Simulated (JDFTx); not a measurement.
**Geometry relaxation of Te (part 1 of 3)**

System: Te (P3₁21, 3 atoms in the cell).
Method: Kohn-Sham DFT of a periodic cell, LDA, PseudoDojo-SR-LDA-0.4.1-standard, no spin polarisation (JDFTx 1.7.0 (patched build)).

The structure derives from an entry of the Crystallography Open Database.

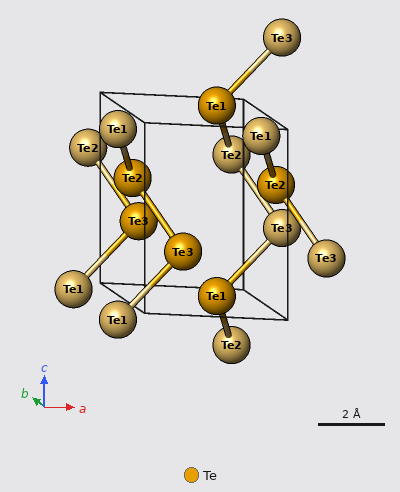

Figure 1. The structure as given in the input (ball-and-stick view of the cell of the calculation, seen slightly off an axis; neighbours outside the cell are drawn fainter; atoms are numbered from 1 in the order of the input).

The input
```
lattice \
    8.4168401591    -4.2084200795     0.0000000000 \
    0.0000000000     7.2891973974     0.0000000000 \
    0.0000000000     0.0000000000    11.1947375623
coords-type Lattice
ion Te     0.7310000000     0.7310000000     0.0000000000 1
ion Te     0.0000000000     0.2690000000     0.6666666667 1
ion Te     0.2690000000     0.0000000000     0.3333333333 1

ion-species pseudo/Te.upf
elec-cutoff 40 320
elec-ex-corr lda-PW
kpoint-folding 5 5 3
elec-smearing Fermi 0.0018374661
elec-n-bands 32
electronic-SCF nIterations 100 energyDiffThreshold 1e-09
electronic-minimize nIterations 30 energyDiffThreshold 1e-7
forces-output-coords Cartesian
lattice-minimize nIterations 40 energyDiffThreshold 1e-6

dump-name run.$VAR
dump End Ecomponents EigStats BandEigs Kpoints Forces Stress
```

Machine: 2 threads of Intel Xeon (Sapphire Rapids), 32 GiB of memory available, shared host.

Launched with:
```bash
jdftx -c 2 -i Te.in -o Te.out
```

Log
```
*************** JDFTx 1.7.0 (patched build) ***************

Input parsed successfully to the following command list (including defaults):
[... the input with its defaults ...]

---------- Setting up symmetries ----------

Found 24 point-group symmetries of the bravais lattice
Found 6 space-group symmetries with basis
Applied RMS atom displacement 3.04682e-10 bohrs to make symmetries exact.

---------- Initializing the Grid ----------
R =
[      8.41684     -4.20842            0  ]
[            0       7.2892            0  ]
[            0            0      11.1947  ]
unit cell volume = 686.82
G =
[   0.746502   0.430993         -0  ]
[          0   0.861986          0  ]
[          0         -0   0.561262  ]
Minimum fftbox size, Smin = [  68  68  92  ]
Chosen fftbox size, S = [  70  70  96  ]

---------- Initializing tighter grid for wavefunction operations ----------
R =
[      8.41684     -4.20842            0  ]
[            0       7.2892            0  ]
[            0            0      11.1947  ]
unit cell volume = 686.82
G =
[   0.746502   0.430993         -0  ]
[          0   0.861986          0  ]
[          0         -0   0.561262  ]
Minimum fftbox size, Smin = [  48  48  64  ]
Chosen fftbox size, S = [  48  48  64  ]

---------- Exchange Correlation functional ----------
Initalized Slater LDA exchange.
Initalized Perdew-Wang LDA correlation.

---------- Setting up pseudopotentials ----------
Width of ionic core gaussian charges (only for fluid interactions / plotting) set to 0

Reading pseudopotential file 'pseudo/Te.upf':
  'Te' pseudopotential, 'SLA  PW   NOGX NOGC' functional
  Generated using ONCVPSP code by D. R. Hamann
  16 valence electrons, 3 orbitals, 6 projectors, 1001 radial grid points, with lMax = 2
    4D    l: 2   occupation: 10.0   eigenvalue: -1.532468
    5S    l: 0   occupation:  2.0   eigenvalue: -0.564382
    5P    l: 1   occupation:  4.0   eigenvalue: -0.224579
  Core radius for overlap checks: 2.04 bohrs.

Initialized 1 species with 3 total atoms.

Folded 1 k-points by 5x5x3 to 75 k-points.

---------- Setting up k-points, bands, fillings ----------
Adding inversion symmetry to k-mesh for non-inversion-symmetric unit cell.
Reduced to 12 k-points under symmetry.
Computing the number of bands and number of electrons
Calculating initial fillings.
nElectrons:  48.000000   nBands: 32   nStates: 12

----- Setting up reduced wavefunction bases (one per k-point) -----
average nbasis = 8297.907 , ideal nbasis = 8299.018

---------- Setting up ewald sum ----------
Optimum gaussian width for ewald sums = 2.930921 bohr.
Real space sum over 1089 unit cells with max indices [  5  5  4  ]
Reciprocal space sum over 2535 terms with max indices [  6  6  7  ]

---------- Allocating electronic variables ----------
Initializing wave functions:  linear combination of atomic orbitals
Note: number of bands (32) exceeds available atomic orbitals (27)
Te pseudo-atom occupations:   s ( 2 )  p ( 4 )  d ( 10 )
	FillingsUpdate:  mu: +0.336346702  nElectrons: 48.000000
LCAOMinimize: Iter:   0  F: -280.3086726248934042  |grad|_K:  8.058e-04  alpha:  1.000e+00
	FillingsUpdate:  mu: +0.336744420  nElectrons: 48.000000
LCAOMinimize: Iter:   1  F: -280.3115579284949490  |grad|_K:  6.527e-05  alpha:  7.121e-01  linmin:  1.689e-02  cgtest: -1.031e-01
	FillingsUpdate:  mu: +0.336677413  nElectrons: 48.000000
LCAOMinimize: Iter:   2  F: -280.3115802212359426  |grad|_K:  8.467e-06  alpha:  8.605e-01  linmin:  9.794e-03  cgtest:  1.532e-01
LCAOMinimize: Encountered beta<0, resetting CG.
	FillingsUpdate:  mu: +0.336671633  nElectrons: 48.000000
LCAOMinimize: Iter:   3  F: -280.3115805283280224  |grad|_K:  4.933e-07  alpha:  6.973e-01  linmin: -3.188e-04  cgtest:  1.442e-03
	FillingsUpdate:  mu: +0.336671917  nElectrons: 48.000000
LCAOMinimize: Iter:   4  F: -280.3115805296125131  |grad|_K:  2.274e-08  alpha:  8.588e-01  linmin:  1.250e-04  cgtest: -2.511e-03
LCAOMinimize: Converged (|Delta F|<1.000000e-06 for 2 iters).

--------- Lattice Minimization ---------

-------- Electronic minimization -----------
Will mix electronic density at each iteration.
	FillingsUpdate:  mu: +0.336671917  nElectrons: 48.000000
	FillingsUpdate:  mu: +0.325766537  nElectrons: 48.000000
SCF: Cycle:  0   F: -280.379807159402276   dF: -6.823e-02   |Residual|: 7.111e-02   |deigs|: 9.944e-02
	FillingsUpdate:  mu: +0.324916286  nElectrons: 48.000000
SCF: Cycle:  1   F: -280.387111991015956   dF: -7.305e-03   |Residual|: 3.174e-02   |deigs|: 5.803e-03
	FillingsUpdate:  mu: +0.324445036  nElectrons: 48.000000
SCF: Cycle:  2   F: -280.388219552150360   dF: -1.108e-03   |Residual|: 9.366e-03   |deigs|: 2.434e-03
	FillingsUpdate:  mu: +0.324413806  nElectrons: 48.000000
SCF: Cycle:  3   F: -280.388248006055903   dF: -2.845e-05   |Residual|: 2.061e-03   |deigs|: 2.672e-04
	FillingsUpdate:  mu: +0.324444110  nElectrons: 48.000000
SCF: Cycle:  4   F: -280.388250647181394   dF: -2.641e-06   |Residual|: 9.868e-04   |deigs|: 5.696e-05
	FillingsUpdate:  mu: +0.324472351  nElectrons: 48.000000
SCF: Cycle:  5   F: -280.388252345045089   dF: -1.698e-06   |Residual|: 1.429e-04   |deigs|: 9.743e-05
	FillingsUpdate:  mu: +0.324480275  nElectrons: 48.000000
SCF: Cycle:  6   F: -280.388252531502985   dF: -1.865e-07   |Residual|: 8.994e-05   |deigs|: 2.032e-05
	FillingsUpdate:  mu: +0.324483184  nElectrons: 48.000000
SCF: Cycle:  7   F: -280.388252606879064   dF: -7.538e-08   |Residual|: 3.879e-05   |deigs|: 1.615e-05
	FillingsUpdate:  mu: +0.324483166  nElectrons: 48.000000
SCF: Cycle:  8   F: -280.388252630959812   dF: -2.408e-08   |Residual|: 1.210e-05   |deigs|: 1.240e-05
	FillingsUpdate:  mu: +0.324483588  nElectrons: 48.000000
SCF: Cycle:  9   F: -280.388252641706003   dF: -1.075e-08   |Residual|: 5.238e-06   |deigs|: 1.702e-05
	FillingsUpdate:  mu: +0.324483361  nElectrons: 48.000000
SCF: Cycle: 10   F: -280.388252645095179   dF: -3.389e-09   |Residual|: 4.678e-06   |deigs|: 1.001e-05
	FillingsUpdate:  mu: +0.324483325  nElectrons: 48.000000
SCF: Cycle: 11   F: -280.388252646769160   dF: -1.674e-09   |Residual|: 1.614e-06   |deigs|: 1.732e-05
	FillingsUpdate:  mu: +0.324483286  nElectrons: 48.000000
SCF: Cycle: 12   F: -280.388252647199465   dF: -4.303e-10   |Residual|: 6.621e-07   |deigs|: 1.041e-05
	FillingsUpdate:  mu: +0.324483280  nElectrons: 48.000000
SCF: Cycle: 13   F: -280.388252647422178   dF: -2.227e-10   |Residual|: 6.753e-07   |deigs|: 1.532e-05
SCF: Converged (|Delta E|<1.000000e-09 for 2 iters).

Setting wave functions to eigenvectors of Hamiltonian
# Lattice vectors:
R =
[      8.41684     -4.20842            0  ]
[            0       7.2892            0  ]
[            0            0      11.1947  ]
unit cell volume = 686.82

# Strain tensor in Cartesian coordinates:
[            0            0            0  ]
[            0            0            0  ]
[            0            0            0  ]

# Stress tensor in Cartesian coordinates [Eh/a0^3]:
[   6.0847e-05            0            0  ]
[            0   6.0847e-05            0  ]
[            0            0  6.26225e-05  ]

# Ionic positions in lattice coordinates:
ion Te   0.731000000000000   0.731000000000000   0.000000000000000 1
ion Te   0.000000000000000   0.269000000000000   0.666666666666667 1
ion Te   0.269000000000000   0.000000000000000   0.333333333333333 1

# Forces in Cartesian coordinates:
force Te  -0.001102928059051  -0.001910327435355   0.000000000000000 1
force Te  -0.001102928059051   0.001910327435370  -0.000000000000000 1
force Te   0.002205856118102  -0.000000000000015   0.000000000000000 1

# Energy components:
   Eewald =     -176.4075553419812366
       EH =       80.5084375879177543
     Eloc =     -228.9269180367530794
      Enl =      -86.6809881991604811
      Exc =      -72.7430300375999224
 Exc_core =       33.5046757596020441
       KE =      170.3571266382178635
-------------------------------------
     Etot =     -280.3882516297570646
       TS =        0.0000010176650954
-------------------------------------
        F =     -280.3882526474221777

LatticeMinimize: Iter:   0  F: -280.388252647422178  |grad|_K:  9.123e-03

#--- Lowdin population analysis ---
# oxidation-state Te +0.045 +0.045 +0.045

-------- Electronic minimization -----------
Will mix electronic density at each iteration.
	FillingsUpdate:  mu: +0.324483280  nElectrons: 48.000000
	FillingsUpdate:  mu: +0.325399090  nElectrons: 48.000000
SCF: Cycle:  0   F: -280.388334558062866   dF: -3.327e-06   |Residual|: 3.067e-04   |deigs|: 9.341e-06
	FillingsUpdate:  mu: +0.325388843  nElectrons: 48.000000
SCF: Cycle:  1   F: -280.388334979229228   dF: -4.212e-07   |Residual|: 1.224e-04   |deigs|: 2.401e-05
	FillingsUpdate:  mu: +0.325383540  nElectrons: 48.000000
SCF: Cycle:  2   F: -280.388335034325792   dF: -5.510e-08   |Residual|: 5.359e-05   |deigs|: 1.261e-05
	FillingsUpdate:  mu: +0.325380417  nElectrons: 48.000000
SCF: Cycle:  3   F: -280.388335041253981   dF: -6.928e-09   |Residual|: 1.015e-05   |deigs|: 7.108e-06
	FillingsUpdate:  mu: +0.325380652  nElectrons: 48.000000
SCF: Cycle:  4   F: -280.388335042493054   dF: -1.239e-09   |Residual|: 5.991e-06   |deigs|: 2.933e-06
	FillingsUpdate:  mu: +0.325380426  nElectrons: 48.000000
SCF: Cycle:  5   F: -280.388335042848951   dF: -3.559e-10   |Residual|: 9.907e-07   |deigs|: 2.746e-06
	FillingsUpdate:  mu: +0.325380392  nElectrons: 48.000000
SCF: Cycle:  6   F: -280.388335042968265   dF: -1.193e-10   |Residual|: 4.686e-07   |deigs|: 2.720e-06
SCF: Converged (|Delta E|<1.000000e-09 for 2 iters).

Setting wave functions to eigenvectors of Hamiltonian
LatticeMinimize: 	Wolfe criterion not satisfied: alpha: 1  (E-E0)/|gdotd0|: -0.989948  gdotd/gdotd0: 0.979479 (taking cubic step)

-------- Electronic minimization -----------
Will mix electronic density at each iteration.
	FillingsUpdate:  mu: +0.325380392  nElectrons: 48.000000
	FillingsUpdate:  mu: +0.327217514  nElectrons: 48.000000
SCF: Cycle:  0   F: -280.388493486905134   dF: -1.415e-05   |Residual|: 5.913e-04   |deigs|: 1.768e-05
	FillingsUpdate:  mu: +0.327199192  nElectrons: 48.000000
SCF: Cycle:  1   F: -280.388494494146585   dF: -1.007e-06   |Residual|: 2.591e-04   |deigs|: 4.333e-05
	FillingsUpdate:  mu: +0.327186000  nElectrons: 48.000000
SCF: Cycle:  2   F: -280.388494655314105   dF: -1.612e-07   |Residual|: 1.049e-04   |deigs|: 2.997e-05
	FillingsUpdate:  mu: +0.327180850  nElectrons: 48.000000
SCF: Cycle:  3   F: -280.388494667975181   dF: -1.266e-08   |Residual|: 3.277e-05   |deigs|: 1.026e-05
	FillingsUpdate:  mu: +0.327180869  nElectrons: 48.000000
SCF: Cycle:  4   F: -280.388494670551040   dF: -2.576e-09   |Residual|: 1.384e-05   |deigs|: 1.778e-06
	FillingsUpdate:  mu: +0.327180316  nElectrons: 48.000000
SCF: Cycle:  5   F: -280.388494671226567   dF: -6.755e-10   |Residual|: 1.859e-06   |deigs|: 1.719e-06
	FillingsUpdate:  mu: +0.327180342  nElectrons: 48.000000
SCF: Cycle:  6   F: -280.388494671453032   dF: -2.265e-10   |Residual|: 1.023e-06   |deigs|: 1.612e-06
SCF: Converged (|Delta E|<1.000000e-09 for 2 iters).

Setting wave functions to eigenvectors of Hamiltonian
LatticeMinimize: 	Wolfe criterion not satisfied: alpha: 3  (E-E0)/|gdotd0|: -2.90782  gdotd/gdotd0: 0.937636 (taking cubic step)

-------- Electronic minimization -----------
Will mix electronic density at each iteration.
	FillingsUpdate:  mu: +0.327180342  nElectrons: 48.000000
	FillingsUpdate:  mu: +0.330877106  nElectrons: 48.000000
SCF: Cycle:  0   F: -280.388788744616591   dF: -5.789e-05   |Residual|: 1.186e-03   |deigs|: 3.980e-05
	FillingsUpdate:  mu: +0.330841363  nElectrons: 48.000000
SCF: Cycle:  1   F: -280.388792101647368   dF: -3.357e-06   |Residual|: 5.349e-04   |deigs|: 8.425e-05
	FillingsUpdate:  mu: +0.330813761  nElectrons: 48.000000
SCF: Cycle:  2   F: -280.388792750141761   dF: -6.485e-07   |Residual|: 2.095e-04   |deigs|: 6.268e-05
	FillingsUpdate:  mu: +0.330805497  nElectrons: 48.000000
SCF: Cycle:  3   F: -280.388792791905360   dF: -4.176e-08   |Residual|: 6.962e-05   |deigs|: 1.570e-05
	FillingsUpdate:  mu: +0.330803721  nElectrons: 48.000000
SCF: Cycle:  4   F: -280.388792803549279   dF: -1.164e-08   |Residual|: 2.827e-05   |deigs|: 3.353e-06
	FillingsUpdate:  mu: +0.330803273  nElectrons: 48.000000
SCF: Cycle:  5   F: -280.388792806129061   dF: -2.580e-09   |Residual|: 4.669e-06   |deigs|: 1.764e-06
	FillingsUpdate:  mu: +0.330803093  nElectrons: 48.000000
SCF: Cycle:  6   F: -280.388792806948913   dF: -8.199e-10   |Residual|: 1.989e-06   |deigs|: 1.267e-06
	FillingsUpdate:  mu: +0.330803143  nElectrons: 48.000000
SCF: Cycle:  7   F: -280.388792807202435   dF: -2.535e-10   |Residual|: 1.730e-06   |deigs|: 1.242e-06
SCF: Converged (|Delta E|<1.000000e-09 for 2 iters).

Setting wave functions to eigenvectors of Hamiltonian
# Lattice vectors:
R =
[      8.38524     -4.19262            0  ]
[ -2.16499e-13      7.26183            0  ]
[            0            0      11.1515  ]
unit cell volume = 679.039

# Strain tensor in Cartesian coordinates:
[  -0.00375392 -2.54999e-14            0  ]
[ -2.57222e-14  -0.00375392            0  ]
[            0            0  -0.00386334  ]

# Stress tensor in Cartesian coordinates [Eh/a0^3]:
[  5.14147e-05            0            0  ]
[            0  5.14147e-05            0  ]
[            0            0  4.65835e-05  ]

# Ionic positions in lattice coordinates:
ion Te   0.729163492400080   0.729163492400079   0.000000000000000 1
ion Te  -0.000000000000014   0.270836507599935   0.666666666666667 1
ion Te   0.270836507599934  -0.000000000000015   0.333333333333333 1

# Forces in Cartesian coordinates:
force Te  -0.001206292496520  -0.002089359892745  -0.000000000000000 1
force Te  -0.001206292496519   0.002089359892761  -0.000000000000000 1
force Te   0.002412584993039  -0.000000000000016   0.000000000000000 1

# Energy components:
   Eewald =     -177.1865824954158484
       EH =       80.0042940876162021
     Eloc =     -227.6518249665553526
      Enl =      -86.6789663366838425
      Exc =      -72.7508186563076009
 Exc_core =       33.5046757158150541
       KE =      170.3704311486843039
-------------------------------------
     Etot =     -280.3887915028471411
       TS =        0.0000013043553198
-------------------------------------
        F =     -280.3887928072024351

LatticeMinimize: Iter:   1  F: -280.388792807202435  |grad|_K:  7.851e-03  alpha:  7.000e+00  linmin: -3.067e-01

#--- Lowdin population analysis ---
# oxidation-state Te +0.045 +0.045 +0.045

-------- Electronic minimization -----------
Will mix electronic density at each iteration.
	FillingsUpdate:  mu: +0.330803143  nElectrons: 48.000000
	FillingsUpdate:  mu: +0.359560921  nElectrons: 48.000000
SCF: Cycle:  0   F: -278.969522111831168   dF: -6.396e+00   |Residual|: 1.196e+00   |deigs|: 2.091e-01
	FillingsUpdate:  mu: +0.357485092  nElectrons: 48.000000
SCF: Cycle:  1   F: -280.255455420519013   dF: -1.286e+00   |Residual|: 4.159e-01   |deigs|: 1.445e-02
	FillingsUpdate:  mu: +0.355849545  nElectrons: 48.000000
SCF: Cycle:  2   F: -280.388219117760116   dF: -1.328e-01   |Residual|: 1.188e-01   |deigs|: 6.132e-03
	FillingsUpdate:  mu: +0.355858627  nElectrons: 48.000000
SCF: Cycle:  3   F: -280.389407333497559   dF: -1.188e-03   |Residual|: 3.188e-02   |deigs|: 3.612e-03
	FillingsUpdate:  mu: +0.355696809  nElectrons: 48.000000
SCF: Cycle:  4   F: -280.390237330693594   dF: -8.300e-04   |Residual|: 6.047e-03   |deigs|: 4.848e-04
	FillingsUpdate:  mu: +0.355600152  nElectrons: 48.000000
SCF: Cycle:  5   F: -280.390211022746200   dF: +2.631e-05   |Residual|: 5.959e-03   |deigs|: 6.504e-04
	FillingsUpdate:  mu: +0.355618664  nElectrons: 48.000000
SCF: Cycle:  6   F: -280.390243833134377   dF: -3.281e-05   |Residual|: 4.487e-04   |deigs|: 9.573e-05
	FillingsUpdate:  mu: +0.355616459  nElectrons: 48.000000
SCF: Cycle:  7   F: -280.390244469132483   dF: -6.360e-07   |Residual|: 4.619e-04   |deigs|: 8.660e-06
	FillingsUpdate:  mu: +0.355623120  nElectrons: 48.000000
SCF: Cycle:  8   F: -280.390244621318573   dF: -1.522e-07   |Residual|: 7.736e-05   |deigs|: 5.896e-05
	FillingsUpdate:  mu: +0.355622779  nElectrons: 48.000000
SCF: Cycle:  9   F: -280.390244644767392   dF: -2.345e-08   |Residual|: 3.762e-05   |deigs|: 3.478e-06
	FillingsUpdate:  mu: +0.355622922  nElectrons: 48.000000
SCF: Cycle: 10   F: -280.390244648082046   dF: -3.315e-09   |Residual|: 3.877e-05   |deigs|: 2.549e-06
	FillingsUpdate:  mu: +0.355622592  nElectrons: 48.000000
SCF: Cycle: 11   F: -280.390244650574914   dF: -2.493e-09   |Residual|: 2.684e-06   |deigs|: 3.795e-06
	FillingsUpdate:  mu: +0.355622637  nElectrons: 48.000000
SCF: Cycle: 12   F: -280.390244650993452   dF: -4.185e-10   |Residual|: 3.923e-06   |deigs|: 2.316e-06
	FillingsUpdate:  mu: +0.355622648  nElectrons: 48.000000
SCF: Cycle: 13   F: -280.390244651144030   dF: -1.506e-10   |Residual|: 1.284e-06   |deigs|: 7.796e-06
SCF: Converged (|Delta E|<1.000000e-09 for 2 iters).
```
